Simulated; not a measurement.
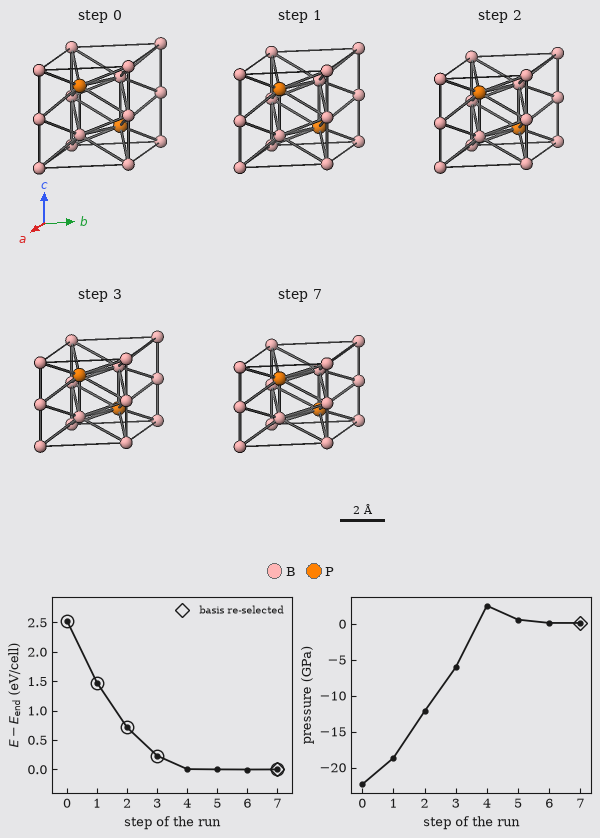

Frames of a relaxation of crystalline B$_{2}$P (a generated structure, set up in P6_3/mmc) (coarse preliminary run), marked on the history of the run. A ball-and-stick model of the cell of the calculation, seen slightly off an axis.

Case: Bi → P, In → B on all its sites, cell and atoms relaxed.

Theory: DFT r2SCAN, scalar-relativistic, plane waves, PAW.

Input
```yaml
crystal:
  lattice:
    - [4.1939516107, 0.0, 0.0]
    - [-2.0969758054, 3.6320686371, 0.0]
    - [0.0, 0.0, 4.7278269742]
  atoms:
    - { symbol: B, position: [0.0, 0.0, 0.0] }
    - { symbol: B, position: [0.0, 0.0, 0.5] }
    - { symbol: B, position: [0.3333333333, 0.6666666667, 0.75] }
    - { symbol: B, position: [0.6666666667, 0.3333333333, 0.25] }
    - { symbol: P, position: [0.3333333333, 0.6666666667, 0.25] }
    - { symbol: P, position: [0.6666666667, 0.3333333333, 0.75] }
basis:
  ecutwfc: 500
kpoints:
  mp_grid: { grid: [6, 6, 4] }
hamiltonian:
  xc: r2scan
scf:
  occupations: { method: gaussian, width: 0.1 }
output:
  forces: true
  stress: true
  eigenvalues: true
relax:
  adjacent_minimum: "off"
  f_tol: 0.05
  max_steps: 60
  cell: { stress_tol: 0.5 }
```

Launched with:
```bash
dft run input.yaml --threads 1 --pin off --max-ram 2560MiB --backend cpu --events-out ev --progress --plain --runs-dir out
```

Question: What happens along the run?

Answer: The energy falls by 2.533 eV per cell of the calculation in 6 accepted moves (7 points after the start). All forces vanish by symmetry, so only the cell relaxes. Pressure: −22.35 GPa at the start and 0.13 GPa at the end. At 1 point the geometry stayed and the basis and grid were re-selected for the new cell (energy shift of 1.3 meV per cell of the calculation at most each time). No atom moves by more than 0.005 Å relative to the cell. Cell: a = b 4.194 → 4.094 Å (−2.4 %), c 4.728 → 3.829 Å (−19.0 %). Volume −22.8 %. Near-neighbour distances that change, for instance: B1–B2 2.364 → 1.914 Å, B3–P5 2.364 → 1.914 Å, B1–P5 2.694 → 2.550 Å, B1–B3 2.694 → 2.550 Å. The space group stays P6_3/mmc (No. 194). The run took 66 s on 1 thread of Arm Neoverse N1, on a shared host, peak memory 0.49 GiB. Energy changes below include the shifts from bases selected anew. From step 0 to 1: volume −9.4 %, energy −1.056 eV per cell of the calculation. From step 1 to 2: volume −7.2 %, energy −0.762 eV per cell of the calculation. From step 2 to 3: volume −5.7 %, energy −0.482 eV per cell of the calculation. From step 3 to 7: volume −2.7 %, energy −0.233 eV per cell of the calculation.

Limits of the set-up: without a dispersion correction the spacing of layers or molecules that only dispersion holds together is unreliable.
